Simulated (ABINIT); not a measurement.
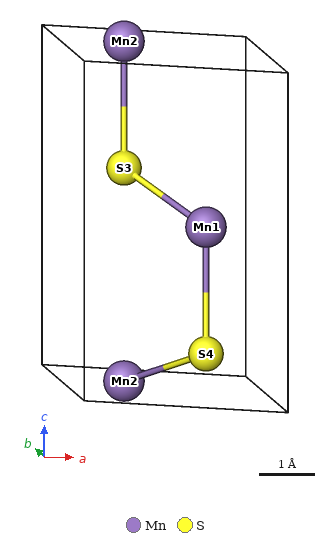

The input geometry (ball-and-stick view of the cell of the calculation, seen slightly off an axis; atoms are numbered from 1 in the order of the input). An atom can appear more than once, as a periodic image. Near neighbours in the periodic cell (some may lie outside the picture): Mn has 4 S at 2.36 to 2.42 Å; S has 4 Mn at 2.36 to 2.42 Å.

**Optical-spectrum calculation of MnS (part 1 of 2)**

The run: optical-spectrum calculation of MnS (4 atoms in the cell). Method and program: Kohn-Sham DFT of a periodic cell, LDA, PseudoDojo NC SR LDA v0.4.1 standard, spin-polarised (ABINIT 10.8.3).

The structure derives from a Materials Project entry.

### Input file
```
# Datasets
ndtset 3

# Pseudopotentials
pp_dirpath "./"
pseudos "Mn.upf, S.upf"

# Structure
acell 3*1.0
rprim
     7.4711775977     0.0000000000     0.0000000000
    -3.7355887989     6.4702295958     0.0000000000
     0.0000000000     0.0000000000    11.9856424829
ntypat 2
znucl 25 16
natom 4
typat 1 1 2 2
xred
            2/3            1/3   0.4988446700
            1/3            2/3   0.9988446700
            1/3            2/3   0.6261543000
            2/3            1/3   0.1261543000

# Plane-wave basis
ecut 46.0

# k points
ngkpt 8 8 4
nshiftk 1
shiftk 0.0 0.0 0.5
istwfk *1

# Exchange and correlation
ixc 7

# Bands and occupations
occopt 3
tsmear 0.05 eV

# Spin
nsppol 2
spinat
     0.0000000000     0.0000000000     4.0000000000
     0.0000000000     0.0000000000     4.0000000000
     0.0000000000     0.0000000000     0.0000000000
     0.0000000000     0.0000000000     0.0000000000

# SCF cycle
nstep 80

# Output
iomode 3
prteig 0
prtebands 0

# Dataset 1: ground state
nband1 28
tolvrs1 1.0e-12
prtden1 1
prtwf1 0
kptopt1 1

# Dataset 2: empty bands at fixed density
iscf2 -3
getden2 1
nband2 31
nbdbuf2 4
tolwfr2 1.0e-12
nstep2 120
prtden2 0
kptopt2 1

# Dataset 3: wave functions and velocity matrix elements in the full zone
optdriver3 8
wfk_task3 "wfk_optics_fullbz"
getwfk3 2
nband3 27
kptopt3 1
prtevk3 1
inclvkb3 2
```

### File optic.abi
```
&FILES
 ddkfile_1 = 'runo_DS3_1_EVK.nc',
 ddkfile_2 = 'runo_DS3_2_EVK.nc',
 ddkfile_3 = 'runo_DS3_3_EVK.nc',
 wfkfile = 'runo_DS3_WFK.nc'
/
&PARAMETERS
 broadening = 0.007350,
 domega = 0.002,
 maxomega = 0.8,
 scissor = 0.000000,
 tolerance = 0.002
/
&COMPUTATIONS
 num_lin_comp = 2,
 lin_comp = 11,33,
 num_nonlin_comp = 0
/
```

Machine: 4 threads of Arm Neoverse V1, 24 GiB of memory available, shared host.

Launch command:
```bash
mpirun --bind-to none -np 4 abinit run.abi > log 2>&1
optic optic.abi > optic.log 2>&1
```

### The program's output
```
.Version 10.8.3 of ABINIT
 DATASET    1 : space group P6_3 m c (#186); Bravais hP (primitive hexag.)
================================================================================
 Values of the parameters that define the memory need for DATASET  1.
     intxc =       0    ionmov =       0      iscf =       7    lmnmax =       6
     lnmax =       6     mgfft =      75  mpssoang =       3    mqgrid =    3660
     natom =       4  nloc_mem =       1    nspden =       2   nspinor =       1
    nsppol =       2      nsym =      12    n1xccc =    2501    ntypat =       2
    occopt =       3   xclevel =       1
       mpw =        8688          nfft =      172800          nkpt =          20
================================================================================
================================================================================

 DATASET    2 : space group P6_3 m c (#186); Bravais hP (primitive hexag.)
================================================================================
 Values of the parameters that define the memory need for DATASET  2.
     intxc =       0    ionmov =       0      iscf =      -3    lmnmax =       6
     lnmax =       6     mgfft =      75  mpssoang =       3    mqgrid =    3660
     natom =       4  nloc_mem =       1    nspden =       2   nspinor =       1
    nsppol =       2      nsym =      12    n1xccc =    2501    ntypat =       2
    occopt =       3   xclevel =       1
       mpw =        8688          nfft =      172800          nkpt =          20
================================================================================
================================================================================

 DATASET    3 : space group P6_3 m c (#186); Bravais hP (primitive hexag.)
================================================================================
 Values of the parameters that define the memory need for DATASET  3.
     intxc =       0    ionmov =       0      iscf =       7    lmnmax =       6
     lnmax =       6     mgfft =      75  mpssoang =       3    mqgrid =    3660
     natom =       4  nloc_mem =       1    nspden =       2   nspinor =       1
    nsppol =       2      nsym =      12    n1xccc =    2501    ntypat =       2
    occopt =       3   xclevel =       1
       mpw =        8688          nfft =      172800          nkpt =          20
================================================================================
================================================================================

--------------------------------------------------------------------------------
------------- Echo of variables that govern the present computation ------------
--------------------------------------------------------------------------------
 -outvars: echo values of preprocessed input variables --------
            acell      1.0000000000E+00  1.0000000000E+00  1.0000000000E+00 Bohr
              amu      5.49380500E+01  3.20660000E+01
             ecut      4.60000000E+01 Hartree
           getden1          0
           getden2          1
           getden3          0
           getwfk1          0
           getwfk2          0
           getwfk3          2
             iscf1          7
             iscf2         -3
             iscf3          7
              ixc           7
           jdtset        1    2    3
         kptrlatt        8    0    0      0    8    0      0    0    4
          kptrlen      4.79425699E+01
            natom           4
            nband1         28
            nband2         31
            nband3         27
           nbdbuf1          0
           nbdbuf2          4
           nbdbuf3          0
           ndtset           3
            ngfft          48      48      75
             nkpt          20
           nspden           2
           nsppol           2
            nstep1         80
            nstep2        120
            nstep3         80
             nsym          12
           ntypat           2
           occopt           3
        optdriver1          0
        optdriver2          0
        optdriver3          8
           prtden1          1
           prtden2          0
           prtden3          1
        prtebands           0
           prteig           0
           prtevk1          0
           prtevk2          0
           prtevk3          1
            prtwf1          0
            prtwf2          1
            prtwf3          1
            rprim      7.4711775977E+00  0.0000000000E+00  0.0000000000E+00
                      -3.7355887989E+00  6.4702295958E+00  0.0000000000E+00
                       0.0000000000E+00  0.0000000000E+00  1.1985642483E+01
           shiftk      0.00000000E+00  0.00000000E+00  5.00000000E-01
          spgroup         186
           spinat      0.0000000000E+00  0.0000000000E+00  4.0000000000E+00
                       0.0000000000E+00  0.0000000000E+00  4.0000000000E+00
                       0.0000000000E+00  0.0000000000E+00  0.0000000000E+00
                       0.0000000000E+00  0.0000000000E+00  0.0000000000E+00
           tolvrs1     1.00000000E-12
           tolvrs2     0.00000000E+00
           tolvrs3     0.00000000E+00
           tolwfr1     0.00000000E+00
           tolwfr2     1.00000000E-12
           tolwfr3     0.00000000E+00
           tsmear      1.83746611E-03 Hartree
            typat      1  1  2  2
         wfk_task1          0
         wfk_task2          0
         wfk_task3          7
           xangst      1.9767884603E+00  1.1412993497E+00  3.1639367140E+00
                      -1.7638938831E-11  2.2825986994E+00  6.3352011418E+00
                      -1.7638938831E-11  2.2825986994E+00  3.9714017159E+00
                       1.9767884603E+00  1.1412993497E+00  8.0013728802E-01
            xcart      3.7355887988E+00  2.1567431986E+00  5.9789738691E+00
                      -3.3332763543E-11  4.3134863972E+00  1.1971795111E+01
                      -3.3332763543E-11  4.3134863972E+00  7.5048615789E+00
                       3.7355887988E+00  2.1567431986E+00  1.5120403375E+00
             xred      6.6666666667E-01  3.3333333333E-01  4.9884467000E-01
                       3.3333333333E-01  6.6666666667E-01  9.9884467000E-01
                       3.3333333333E-01  6.6666666667E-01  6.2615430000E-01
                       6.6666666667E-01  3.3333333333E-01  1.2615430000E-01
            znucl       25.00000   16.00000

================================================================================

 chkinp: Checking input parameters for consistency, jdtset=   1.

 chkinp: Checking input parameters for consistency, jdtset=   2.

 chkinp: Checking input parameters for consistency, jdtset=   3.

================================================================================
== DATASET  1 ==================================================================

--- !DatasetInfo
iteration_state: {dtset: 1, }
dimensions: {natom: 4, nkpt: 20, mband: 28, nsppol: 2, nspinor: 1, nspden: 2, mpw: 8688, }
cutoff_energies: {ecut:  46.0, pawecutdg:  -1.0, }
electrons: {nelect:   4.20000000E+01, charge:   0.00000000E+00, occopt:   3.00000000E+00, tsmear:   1.83746611E-03, }
meta: {optdriver: 0, ionmov: 0, optcell: 0, iscf: 7, paral_kgb: 0, }
...

 Exchange-correlation functional for the present dataset will be:
  LDA: Perdew-Wang 92 LSD fit to Ceperley-Alder data - ixc=7
  J.P.Perdew and Y.Wang, PRB 45, 13244 (1992)

 Real(R)+Recip(G) space primitive vectors, cartesian coordinates (Bohr,Bohr^-1):
 R(1)=  7.4711776  0.0000000  0.0000000  G(1)=  0.1338477  0.0772770  0.0000000
 R(2)= -3.7355888  6.4702296  0.0000000  G(2)=  0.0000000  0.1545540  0.0000000
 R(3)=  0.0000000  0.0000000 11.9856425  G(3)=  0.0000000  0.0000000  0.0834332
 Unit cell volume ucvol=  5.7938877E+02 bohr^3
 Angles (23,13,12)=  9.00000000E+01  9.00000000E+01  1.20000000E+02 degrees

 getcut: wavevector=  0.0000  0.0000  0.0000  ngfft=  48  48  75
         ecut(hartree)=     46.000   => boxcut(ratio)=   2.02221

--- Pseudopotential description ------------------------------------------------
- pspini: atom type   1  psp file is ./Mn.upf
  25.00000  15.00000  201201                  znucl, zion, pspdat
12 -1012 2 -1 1430                            pspcod,pspxc,lmax,lloc,mmax
     nproj     2     2     2

- pspini: atom type   2  psp file is ./S.upf
  16.00000   6.00000  180309                  znucl, zion, pspdat
12 -1012 2 -1 1132                            pspcod,pspxc,lmax,lloc,mmax
     nproj     2     2     2

   2.09855899E+03                                ecore*ucvol(ha*bohr**3)
--------------------------------------------------------------------------------

================================================================================

--- !BeginCycle
iteration_state: {dtset: 1, }
solver: {iscf: 7, nstep: 80, nline: 4, wfoptalg: 0, }
tolerances: {tolvrs: 1.00E-12, }
...

     iter   Etot(hartree)      deltaE(h)  residm     vres2   difmagsph maxmagsph
 ETOT  1  -238.54820499397    -2.385E+02 2.068E-01 3.252E+03 1.140E+00 1.140E+00
 ETOT  2  -228.35659637817     1.019E+01 8.782E-02 1.173E+05 8.882E-01 2.522E-01
 ETOT  3  -239.41836381409    -1.106E+01 1.563E-02 3.111E+03 1.806E+00 2.058E+00
 ETOT  4  -239.60652578069    -1.882E-01 7.896E-03 1.064E+03 4.654E-01 2.523E+00
 ETOT  5  -239.69608315361    -8.956E-02 2.218E-03 2.601E+02 4.607E-01 2.984E+00
 ETOT  6  -239.72103186631    -2.495E-02 8.626E-04 1.448E+02 4.054E-01 3.389E+00
 ETOT  7  -239.74113401967    -2.010E-02 4.999E-04 7.670E+01 6.399E-01 4.029E+00
 ETOT  8  -239.74516559002    -4.032E-03 2.300E-04 1.545E+01 2.221E-02 4.007E+00
 ETOT  9  -239.74628256800    -1.117E-03 1.536E-04 2.527E-01 7.340E-03 4.013E+00
 ETOT 10  -239.74629078686    -8.219E-06 9.429E-05 1.496E-01 3.556E-02 3.978E+00
 ETOT 11  -239.74632019419    -2.941E-05 8.465E-05 2.598E-02 2.271E-02 4.000E+00
 ETOT 12  -239.74632210876    -1.915E-06 5.621E-05 8.077E-03 2.123E-03 3.998E+00
 ETOT 13  -239.74632279990    -6.911E-07 5.186E-05 9.738E-04 9.078E-04 3.997E+00
 ETOT 14  -239.74632290580    -1.059E-07 3.305E-05 6.942E-06 7.433E-04 3.997E+00
 ETOT 15  -239.74632290757    -1.771E-09 3.087E-05 3.419E-07 1.454E-04 3.996E+00
 ETOT 16  -239.74632290759    -2.109E-11 1.944E-05 7.108E-08 1.247E-05 3.996E+00
 ETOT 17  -239.74632290759    -3.695E-12 1.802E-05 5.055E-09 9.120E-06 3.996E+00
 ETOT 18  -239.74632290759     1.307E-12 1.132E-05 7.402E-10 1.007E-06 3.996E+00
 ETOT 19  -239.74632290759    -1.648E-12 1.042E-05 5.399E-11 1.866E-07 3.996E+00
 ETOT 20  -239.74632290760    -4.576E-12 6.549E-06 1.369E-11 1.040E-07 3.996E+00
 ETOT 21  -239.74632290759     8.725E-12 5.995E-06 4.075E-13 7.339E-08 3.996E+00

 At SCF step   21       vres2   =  4.08E-13 < tolvrs=  1.00E-12 =>converged.

 Cartesian components of stress tensor (hartree/bohr^3)
  sigma(1 1)=  1.54481713E-04  sigma(3 2)=  0.00000000E+00
  sigma(2 2)=  1.54481713E-04  sigma(3 1)=  0.00000000E+00
  sigma(3 3)=  7.86312726E-05  sigma(2 1)=  4.95031347E-14

--- !ResultsGS
iteration_state: {dtset: 1, }
comment   : Summary of ground state results
lattice_vectors:
- [  7.4711776,   0.0000000,   0.0000000, ]
- [ -3.7355888,   6.4702296,   0.0000000, ]
- [  0.0000000,   0.0000000,  11.9856425, ]
lattice_lengths: [   7.47118,    7.47118,   11.98564, ]
lattice_angles: [ 90.000,  90.000, 120.000, ] # degrees, (23, 13, 12)
lattice_volume:   5.7938877E+02
convergence: {deltae:  8.725E-12, res2:  4.075E-13, residm:  5.995E-06, diffor: null, }
etotal    :  -2.39746323E+02
entropy   :   0.00000000E+00
fermie    :   1.83915289E-01
cartesian_stress_tensor: # hartree/bohr^3
- [  1.54481713E-04,   4.95031347E-14,   0.00000000E+00, ]
- [  4.95031347E-14,   1.54481713E-04,   0.00000000E+00, ]
- [  0.00000000E+00,   0.00000000E+00,   7.86312726E-05, ]
pressure_GPa:  -3.8011E+00
xred      :
- [  6.6667E-01,   3.3333E-01,   4.9884E-01, Mn]
- [  3.3333E-01,   6.6667E-01,   9.9884E-01, Mn]
- [  3.3333E-01,   6.6667E-01,   6.2615E-01,  S]
- [  6.6667E-01,   3.3333E-01,   1.2615E-01,  S]
cartesian_forces: # hartree/bohr
- [ -2.43272965E-28,   3.48533285E-28,   4.90814121E-03, ]
- [  4.05454942E-28,  -1.92473605E-28,   4.90814121E-03, ]
- [ -9.91112079E-29,  -6.76258612E-29,  -4.90814121E-03, ]
- [ -6.30707687E-29,  -8.84338185E-29,  -4.90814121E-03, ]
force_length_stats: {min:   4.90814121E-03, max:   4.90814121E-03, mean:   4.90814121E-03, }
...

 Integrated electronic and magnetization densities in atomic spheres:
 ------------------------------------------------------------------------------------------------------------
 Radius=ratsph(iatom), smearing ratsm=  0.0000. Diff(up-dn)=approximate z local magnetic moment.
    Atom    Radius    up_density   dn_density  Total(up+dn)  Diff(up-dn)
    1 Mn   2.00000     8.399875     4.407237     12.807112     3.992639
    2 Mn   2.00000     8.406487     4.410039     12.816526     3.996448
    3  S   2.00000     2.034730     1.904552      3.939282     0.130178
    4  S   2.00000     2.028871     1.899132      3.928003     0.129738
 ------------------------------------------------------------------------------------------------------------
  Sum:                20.869963    12.620960     33.490923     8.249004
 Total magnetization (from the atomic spheres):                8.249004
 Total magnetization (exact up - dn):                          9.656017

================================================================================

 ----iterations are completed or convergence reached----
```

Time and hardware: the ABINIT run behind this (4 atoms in its input) took 5.5 min (wall time) on 4 MPI ranks of Arm Neoverse V1. The machine was shared, so the time is rough.
